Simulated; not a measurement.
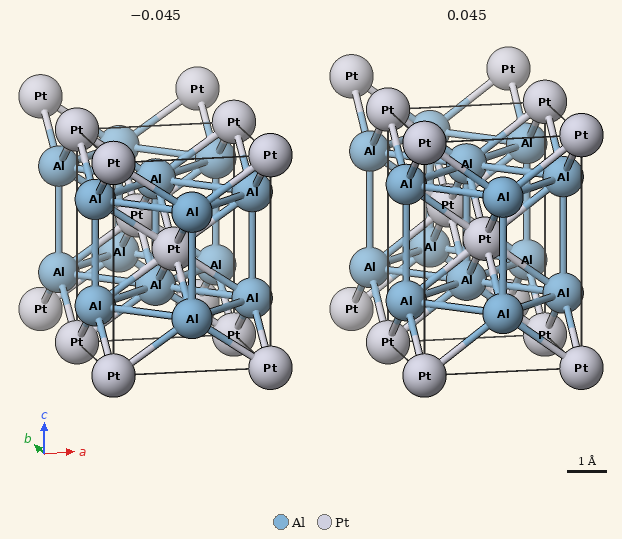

Crystalline Al2Pt (set up in Fm-3m), under strain along c alone (the other axes held, atoms fixed by symmetry), with energies (extrapolated to zero smearing) counted from the relaxed crystal, which is the row at zero; the cubic crystal is set up in a tetragonal cell with a = a(cubic)/√2 and c = a(cubic). The picture shows the first and the last member. A ball-and-stick model of the cell of the calculation, repeated 1 × 2 × 1 with one cell outlined, seen slightly off an axis.

Computed with an electronic-structure code: DFT PBEsol, scalar-relativistic, plane waves, PAW. Set-up: plane-wave cutoff 420 eV; k-point mesh 8 × 8 × 6; occupations gaussian; smearing width 0.1 eV; no spin polarisation.

| strain | energy (meV/atom) | a (Å) | c (Å) |
| --- | --- | --- | --- |
| −0.045 | 20.34 | 4.169 | 5.631 |
| −0.03 | 8.46 | 4.169 | 5.720 |
| −0.015 | 1.99 | 4.169 | 5.808 |
| 0.0 | 0.00 | 4.169 | 5.897 |
| 0.015 | 1.91 | 4.169 | 5.985 |
| 0.03 | ? | ? | ? |
| 0.045 | 17.94 | 4.169 | 6.162 |

Estimate the missing row from the others, and compare with the calculation.

A parabola through three neighbouring rows (0.0, 0.015, 0.045) gives, with Lagrange weights, (−0.3333)(0.00) + (1.0000)(1.91) + (0.3333)(17.94) = 7.89 meV/atom. The calculation gives 7.90 meV/atom (a = 4.169 Å, c = 6.073 Å). The estimate is 0.01 meV/atom too low. From the first member to the last: Al–Al 2.816 → 3.081 Å, Al–Pt 2.516 → 2.592 Å.

The whole series:

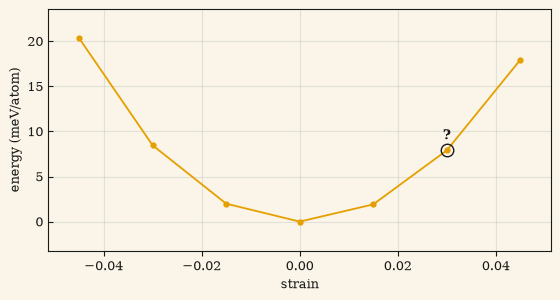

Whether another phase lies lower wasn't checked.

Time and hardware: 7 of the runs behind this (PBEsol single point; inputs of 6 atoms) took 10 to 15 s of wall time each (median 11 s), on one thread of Arm Neoverse V1. Launch command: `dft run input.yaml --threads 1 --pin off --max-ram 2560MiB --backend cpu --events-out ev --progress --plain --runs-dir out`. The hosts were shared with other jobs. The program was a development build.
